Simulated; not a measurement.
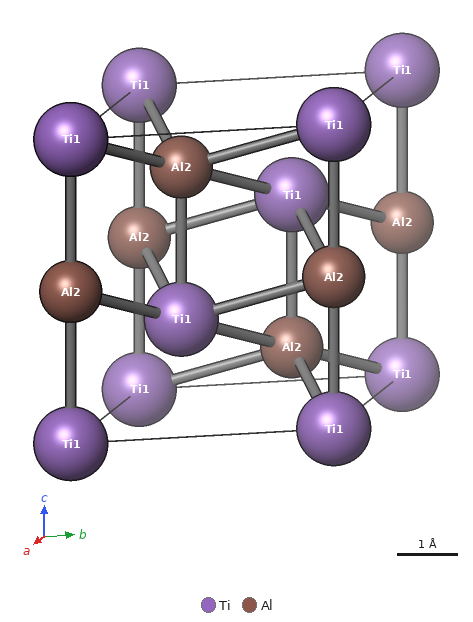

Fig. 1: The input geometry of run 1 (ball-and-stick view of the cell 3 times as large as that of the calculation, set on its symmetry axes, seen slightly off an axis; atoms are numbered from 1 in the order of the input).

## TiAl: a changed input and its effect

System: TiAl (R-3m, 2 atoms in the cell).
Method of run 1: DFT LDA, scalar-relativistic, plane waves, PAW, no spin polarisation.

The structure derives from a Materials Project entry. Text and figures count atoms from 1; the logs count them from 0 in places.

### The input, run 1
```yaml
crystal:
  lattice:
    - [3.1809095539, -0.0759944262, -0.0759944262]
    - [-0.0759944262, 3.1809095539, -0.0759944262]
    - [-0.0759944262, -0.0759944262, 3.1809095539]
  atoms:
    - { symbol: Ti, position: [0.0, 0.0, 0.0] }
    - { symbol: Al, position: [0.5, 0.5, 0.5] }
basis:
  ecutwfc: 420
kpoints:
  mp_grid: { grid: [16, 16, 16] }
hamiltonian:
  xc: lda
scf:
  occupations: { method: gaussian, width: 0.15 }
output:
  forces: true
  stress: true
  eigenvalues: true
```

Launched with:
```bash
dft run input.yaml --threads 1 --pin off --max-ram 2560MiB --backend cpu --events-out ev --progress --plain --runs-dir out
```

Hardware: 1 thread of Intel Xeon @ 2.50GHz (Skylake/Cascade Lake), 64 GiB of memory available, shared host.

### Output, shortened to warnings, some set-up lines, iterations and results (run 1)
```
Basis set: ecut = 420 eV, 653 PW (Γ)
Symmetry: 12 space group operations
k-points: 417 of 4096
Initial density: superposition of atomic densities (neutral atoms: chi_scale 0, normalization atom), corrected by the library's trained network
[...]
SCF iter   1: F=—  HF=-2963.668361 eV  |F-HF|=—  |Δ(HF+E_count)|=         —  Δρ=7.08e-3  dr2=2.54e-2  ethr=1.77e-3  ⟨swp⟩=5.0  Hψ=25817  notcnv=0
SCF iter   2: F=—  HF=-2963.665621 eV  |F-HF|=—  |Δ(HF+E_count)|=   2.74e-3  Δρ=4.97e-3  dr2=1.36e-2  ethr=1.69e-4  ⟨swp⟩=1.0  Hψ=8340  notcnv=0
SCF iter   3: F=—  HF=-2963.662579 eV  |F-HF|=—  |Δ(HF+E_count)|=   3.04e-3  Δρ=5.40e-4  dr2=4.95e-5  ethr=9.07e-5  ⟨swp⟩=2.0  Hψ=5784  notcnv=0
SCF iter   4: F=—  HF=-2963.662581 eV  |F-HF|=—  |Δ(HF+E_count)|=   1.15e-6  Δρ=1.49e-4  dr2=3.09e-6  ethr=3.30e-7  ⟨swp⟩=2.8  Hψ=8691  notcnv=0
SCF iter   5: F=-2963.662580 eV  HF=-2963.662580 eV  |F-HF|=2.06e-9  |Δ(HF+E_count)|=   1.10e-6  Δρ=1.39e-5  dr2=2.36e-8  ethr=2.06e-8  ⟨swp⟩=2.2  Hψ=8078  notcnv=0
SCF iter   6: F=-2963.662580 eV  HF=-2963.662580 eV  |F-HF|=7.96e-10  |Δ(HF+E_count)|=   4.10e-9  Δρ=1.55e-6  dr2=8.77e-10  ethr=1.58e-10  ⟨swp⟩=2.2  Hψ=16120  notcnv=0
SCF 1 converged in 6 iterations: F = -2963.662580 eV  dr2 = 8.77e-10
SCF converged after 6 iterations
Free energy (F): -2963.662580 eV
Harris-Foulkes:  -2963.662580 eV  (|F-HF|=7.96e-10)
Internal energy: -2963.631893 eV  (E = F + TS)
E sigma→0 (E₀):  -2963.647236 eV
Entropy (-TS):   -0.030687 eV (-15.343 meV/atom)
Fermi energy:    11.108223 eV
--- Per-component energies (eV) ---
  E_band       = -163.771102
  E_kinetic    = 296.543998
  E_local      = -1026.723437  (includes V_loc(G=0)·N_el)
  E_nonlocal   = 23.997024
  E_hartree    = 435.164495
  E_xc         = -136.390749
  E_vxc        = -151.432082  (∫ρ·V_xc dr)
  E_paw        = -1442.941908  (= ΣΔE_a)
  E_vpaw       = -176.484545  (= ΣTr[D̂ρ^β])
  E_aug_tail   = 0.000094  (compensation charges beyond the density's cutoff)
  E_ewald      = -1113.663078
  E_core_change = 0.381667  (= ΣΔE_core)
  E_smearing   = -0.030687  (= −TS)
  E_closure    = 0.000000  (closes the sum)
  Σ components = -2963.662580   (vs F -2963.662580, Δ=0.00e0)
--- Forces (eV/Å), atoms counted from 1 ---
  atom   1  Ti    -0.00000000     0.00000000     0.00000000
  atom   2  Al     0.00000000     0.00000000     0.00000000
  max |Σ_I F_I| component: 2.63e-31 eV/Å
--- Stress (GPa, compression-positive) ---
       -5.090140       4.394250       4.394250
        4.394250      -5.090140       4.394250
        4.394250       4.394250      -5.090140
  P = ⅓ Tr σ = -5.0901 GPa (-50.901 kbar)
```

The input of run 2 differs as follows (lines with − go, lines with + come):
```diff
+  hubbard: { sites: [{ species: Ti, l: d, u_eff: 6.0 }], double_counting: fll }
+  mixing: { algorithm: msr1, beta: 0.2, ndim: 2 }
```

Predict how the results change.

The total energies belong to different models, so their difference says nothing on which is more stable or more accurate. The pressure goes from −5.09 to 2.25 GPa. The SCF takes 22 iterations against 6. On the same kind of shared host run 2 took about 2.5 times as long. The two runs start from different initial densities, which also moves the count.

### Output, shortened to warnings, some set-up lines, iterations and results (run 2)
```
Basis set: ecut = 420 eV, 653 PW (Γ)
Symmetry: 12 space group operations
k-points: 417 of 4096
Initial density: superposition of atomic densities (chi_scale 0.1, normalization cell, long waves kept (reshape's long-wave potential 0.00 eV rms))
[...]
SCF iter   1: F=—  HF=-2957.897094 eV  |F-HF|=—  |Δ(HF+E_count)|=         —  Δρ=8.14e-2  dr2=2.82e0  ethr=3.10e-3  ⟨swp⟩=5.0  Hψ=25260  notcnv=0
SCF iter   2: F=—  HF=-2957.510903 eV  |F-HF|=—  |Δ(HF+E_count)|=   3.86e-1  Δρ=5.15e-2  dr2=1.10e0  ethr=3.10e-3  ⟨swp⟩=2.1  Hψ=10224  notcnv=0  defer=22
SCF iter   3: F=—  HF=-2957.551437 eV  |F-HF|=—  |Δ(HF+E_count)|=   4.05e-2  Δρ=2.25e-2  dr2=1.11e-1  ethr=3.10e-3  ⟨swp⟩=3.7  Hψ=10561  notcnv=0  defer=22
SCF iter   4: F=—  HF=-2957.736531 eV  |F-HF|=—  |Δ(HF+E_count)|=   1.85e-1  Δρ=1.61e-2  dr2=7.05e-2  ethr=7.40e-4  ⟨swp⟩=3.0  Hψ=12259  notcnv=0  defer=25
SCF iter   5: F=—  HF=-2957.855439 eV  |F-HF|=—  |Δ(HF+E_count)|=   1.19e-1  Δρ=4.74e-3  dr2=5.54e-3  ethr=4.70e-4  ⟨swp⟩=2.1  Hψ=8558  notcnv=0  defer=31
[... 13 lines ...]
SCF iter  19: F=—  HF=-2957.865937 eV  |F-HF|=—  |Δ(HF+E_count)|=   6.28e-7  Δρ=4.27e-5  dr2=4.33e-7  ethr=4.47e-9  ⟨swp⟩=2.0  Hψ=8107  notcnv=0  defer=30
SCF iter  20: F=—  HF=-2957.865937 eV  |F-HF|=—  |Δ(HF+E_count)|=   3.29e-7  Δρ=2.92e-5  dr2=1.86e-7  ethr=2.89e-9  ⟨swp⟩=2.0  Hψ=8142  notcnv=0  defer=30
SCF iter  21: F=—  HF=-2957.865938 eV  |F-HF|=—  |Δ(HF+E_count)|=   1.86e-7  Δρ=2.34e-5  dr2=1.32e-7  ethr=6.67e-10  ⟨swp⟩=5.4  Hψ=22199  notcnv=0
SCF iter  22: F=-2957.865938 eV  HF=-2957.865938 eV  |F-HF|=3.23e-9  |Δ(HF+E_count)|=   8.76e-8  Δρ=1.57e-5  dr2=5.36e-8  ethr=6.67e-10  ⟨swp⟩=5.0  Hψ=21102  notcnv=0
SCF 1 converged in 22 iterations: F = -2957.865938 eV  dr2 = 5.36e-8
SCF converged after 22 iterations
Free energy (F): -2957.865938 eV
Harris-Foulkes:  -2957.865938 eV  (|F-HF|=3.23e-9)
Internal energy: -2957.853033 eV  (E = F + TS)
E sigma→0 (E₀):  -2957.859485 eV
Entropy (-TS):   -0.012904 eV (-6.452 meV/atom)
Fermi energy:    11.613157 eV
--- Per-component energies (eV) ---
  E_band       = -165.612242
  E_kinetic    = 295.708124
  E_local      = -1020.837214  (includes V_loc(G=0)·N_el)
  E_nonlocal   = 23.409158
  E_hartree    = 430.745274
  E_xc         = -136.459610
  E_vxc        = -151.488020  (∫ρ·V_xc dr)
  E_hubbard    = 5.204269  (on-site DFT+U / exact-exchange correction)
  E_vhub       = 1.508301  (the Hubbard potential's part of the band-sum identity)
  E_paw        = -1442.341717  (= ΣΔE_a)
  E_vpaw       = -175.411035  (= ΣTr[D̂ρ^β])
  E_aug_tail   = 0.000094  (compensation charges beyond the density's cutoff)
  E_ewald      = -1113.663078
  E_core_change = 0.381667  (= ΣΔE_core)
  E_smearing   = -0.012904  (= −TS)
  E_closure    = 0.000000  (closes the sum)
  Σ components = -2957.865938   (vs F -2957.865938, Δ=0.00e0)
--- Forces (eV/Å), atoms counted from 1 ---
  atom   1  Ti    -0.00000000    -0.00000000     0.00000000
  atom   2  Al     0.00000000    -0.00000000    -0.00000000
  max |Σ_I F_I| component: 9.86e-32 eV/Å
--- Stress (GPa, compression-positive) ---
        2.254860       5.402809       5.402809
        5.402809       2.254860       5.402809
        5.402809       5.402809       2.254860
  P = ⅓ Tr σ = 2.2549 GPa (22.549 kbar)
Occupation matrices written to [file]
```

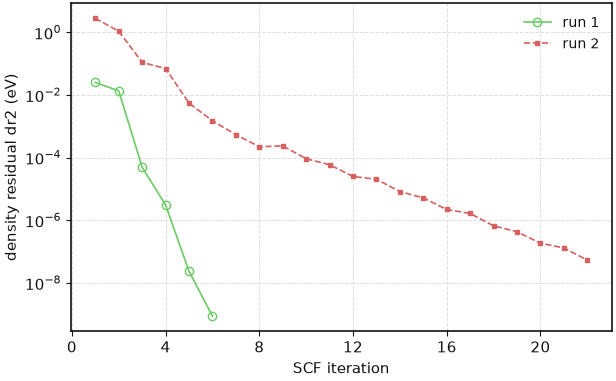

Fig. 2: Convergence of the two runs: density residual dr2 against the SCF iteration. Run 1 takes 6 iterations in all, and run 2 takes 22.

### The two runs side by side

| quantity | run 1 | run 2 |
| --- | --- | --- |
| outcome | converged | converged |
| free energy per atom (eV) | −1481.8313 | −1478.9330 |
| energy per atom, smearing taken to zero (eV) | −1481.8236 | −1478.9297 |
| gap on the mesh (eV) | 0.00 | 0.00 |
| pressure (GPa) | −5.09 | 2.25 |
| largest force (eV/Å) | 0.000 | 0.000 |
| SCF iterations | 6 | 22 |
| irreducible k-points | 417 | 417 |
| plane waves at Γ | 653 | 653 |
| wall time (shared host) | 13 s | 32 s |

For run 1: The cell is under a tension of 5.1 GPa at this level, so it is not at its volume of zero pressure.
